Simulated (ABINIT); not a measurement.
Geometry relaxation, with input and output: TiO (part 4 of 4)

TiO (P-6m2, 2 atoms in the cell); Kohn-Sham DFT of a periodic cell, LDA, JTH PAW LDA v2.0, no spin polarisation (ABINIT 10.8.3); cutoff 625.86 eV, 10×10×8 k-mesh, fermi-dirac of 0.05 eV. The structure derives from an entry of the Crystallography Open Database.

Trajectory as extended XYZ, continued:
```
2
Lattice="2.7666 0.0000 0.0000 -1.3833 2.3959 0.0000 0.0000 0.0000 2.7653" Properties=species:S:1:pos:R:3:forces:R:3 step=8 energy=-2040.75682
Ti    1.3833    0.7986    0.0000    0.0000   0.0000   0.0000
O     0.0000    0.0000    1.3826    0.0000   0.0000   0.0000
```

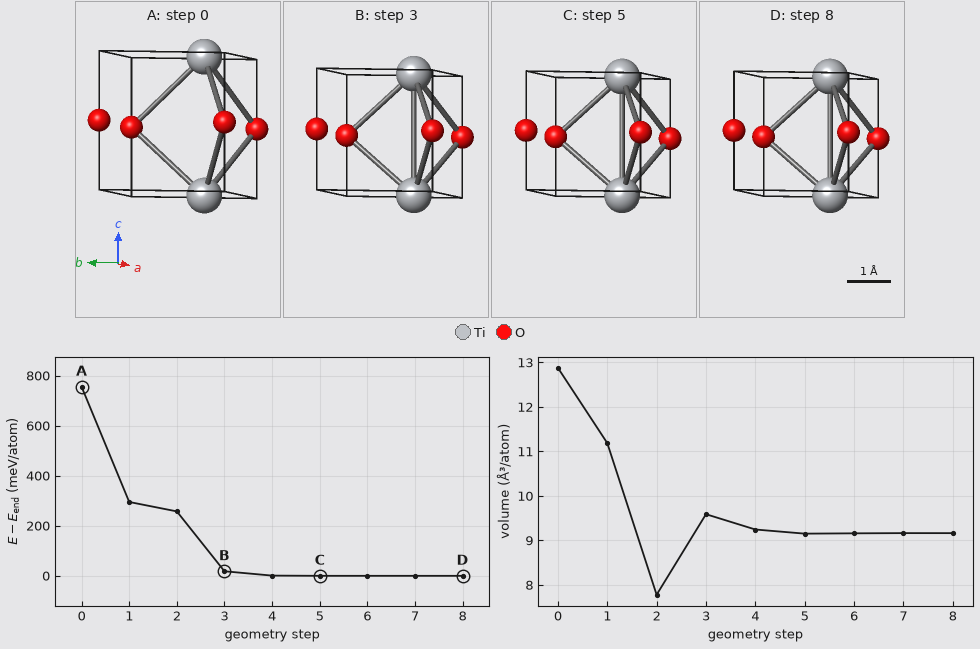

Frames of the relaxation (ball-and-stick view of the cell of the calculation, seen at an oblique angle) above the curves, on which the letters mark them (steps are counted from 0).

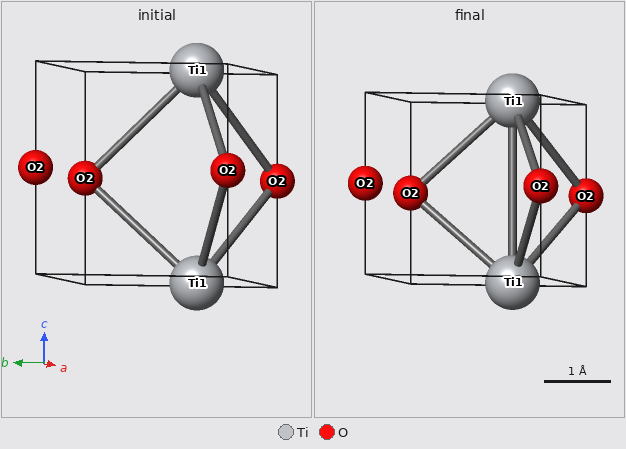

Before (left) and after (right) the relaxation, at one scale (ball-and-stick view of the cell of the calculation, seen at an oblique angle). The atoms keep their places relative to the cell (all moves are under 0.005 Å). The volume changes by −28.8 %, with a = b 3.031 → 2.767 Å (−8.7 %), c 3.238 → 2.765 Å (−14.6 %). Among the contacts that change: Ti1–Ti1 3.238 → 2.765 Å, Ti1–O2 2.384 → 2.113 Å. Among the angles that change: Ti1–O2–Ti1 85.5° → 81.8°, Ti1–O2–Ti1 78.9° → 81.8°. The space group stays P-6m2 (No. 187). After 8 geometry steps the energy has fallen by 756 meV per atom. All forces vanish by symmetry, so only the cell relaxes. (Atoms are counted from 1 in the order of the input.)

This output came from the following input.

Input file:
```
# Pseudopotentials
pp_dirpath "./"
pseudos "Ti.LDA_PW-JTH.xml, O.LDA_PW-JTH.xml"

# Structure
acell 3.031 3.031 3.2377 Angstrom
rprim
     1.0000000000     0.0000000000     0.0000000000
    -0.5000000000     0.8660254038     0.0000000000
     0.0000000000     0.0000000000     1.0000000000
ntypat 2
znucl 22 8
natom 2
typat 1 2
xcart
     1.5155000002     0.8749743329     0.0000000000
     0.0000000000     0.0000000000     1.6188500000 Angstrom
chkprim 0
chksymtnons 0
tolsym 1.0e-6

# Plane-wave basis
ecut 23.0
pawecutdg 45.0

# k points
kptopt 1
ngkpt 10 10 8
nshiftk 1
shiftk 0.0 0.0 0.0

# Exchange and correlation
ixc 7

# Bands and occupations
nband 13
occopt 3
tsmear 0.00183747

# SCF cycle
nstep 100
tolvrs 1.0e-9

# Output
iomode 3
prtwf 0
prtden 0
prteig 0
prtebands 0
enunit 1

# Relaxation
ionmov 2
ntime 60
tolmxf 0.0001
optcell 2
dilatmx 1.08
ecutsm 0.5
```

Run as:
```bash
abinit run.abi > log 2>&1
```

Key numbers:

| quantity | value |
| --- | --- |
| outcome | converged |
| space group (tolerance 0.01 Å) | P-6m2 (187) |
| electrons treated | 18 |
| free energy | −2040.7568 eV |
| Fermi energy | 11.550 eV |
| gap on the k-point mesh | none (metallic) |
| pressure | 0.00 GPa |
| final volume | 18.33 Å³ |
| largest force (length of the vector) at the end | under 0.001 eV/Å |
| final cell | a = 2.767 Å, b = 2.767 Å, c = 2.765 Å, α = 90.00°, β = 90.00°, γ = 120.00° |
| hardware | 1 thread of Arm Neoverse N1, 24 GiB of memory available, shared host |
| wall time | 7 min |
| peak memory | 0.14 GiB |
